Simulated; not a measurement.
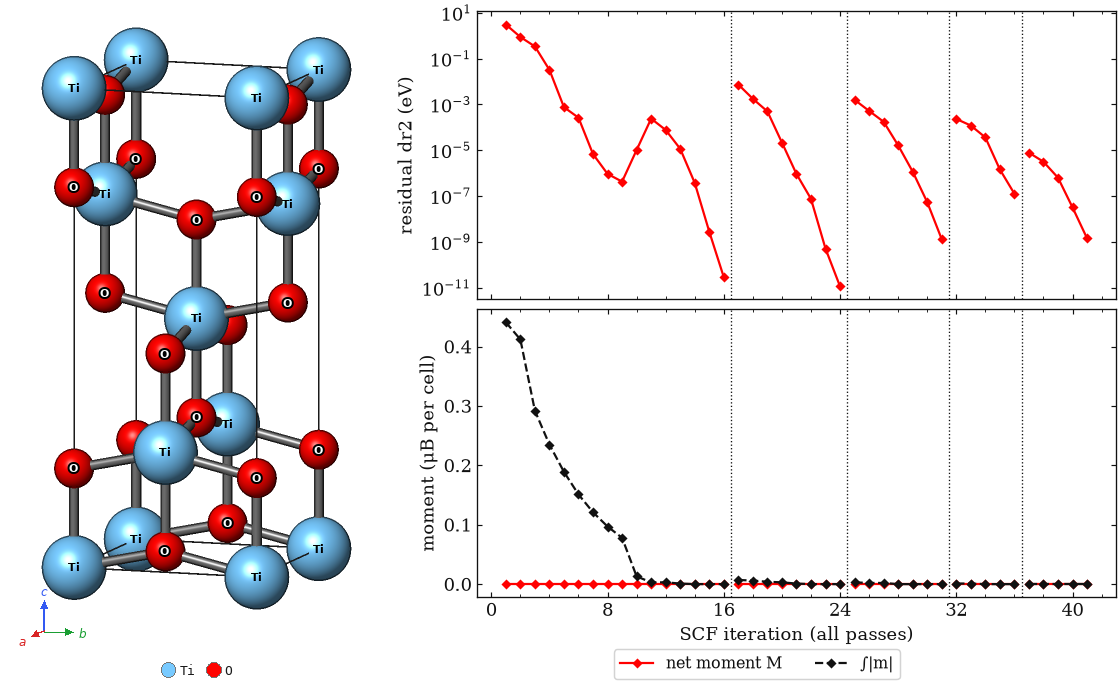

Beside the plot: the structure in its conventional cell.

Figure. SCF iterations of a calculation: density residual dr2, magnetic moments. The run: TiO2 (I4_1/amd, 6 atoms in the cell), by DFT PBE, scalar-relativistic, plane waves, PAW; cutoff 420 eV, 6×6×6 k-mesh, Gaussian smearing of 0.1 eV, collinear spins. Each stretch between dotted lines is the SCF of one geometry step of a relaxation. dr2 is the charge part; the magnetisation has a residual of its own. Pass 5 re-solves the same geometry on a plane-wave basis chosen afresh for the new cell.

Converged, in 41 iterations in all. There are 5 passes, of 16, 8, 7, 5 and 5 iterations. In pass 1 (steps counted along the axis), the residual falls unevenly and jumps up by a factor of two or more twice on the way down, most sharply at step 10 (by a factor of about 25). The first pass is the longest because it starts from scratch; later ones start from the previous geometry's density. The program keeps the magnetisation out of the quasi-Newton mixer until iteration 8 and then restarts the mixer with it. The relaxation met its thresholds. The residual starts near 3 and ends near 10⁻⁹ eV. The net moment stays at 0.00 μB per cell. ∫|m| ends at 0.0 μB, so the magnetism dies out.

Run time: a run of the PBE cell relaxation behind this (6 atoms in its input) took 59 s of wall time on one thread of Intel Xeon Platinum 8259CL (Skylake/Cascade Lake), with a peak memory of 0.47 GiB. The command was `dft run input.yaml --threads 1 --pin off --max-ram 2560MiB --backend cpu --events-out ev --progress --plain --runs-dir out`. The host was shared, and the program was a development build.
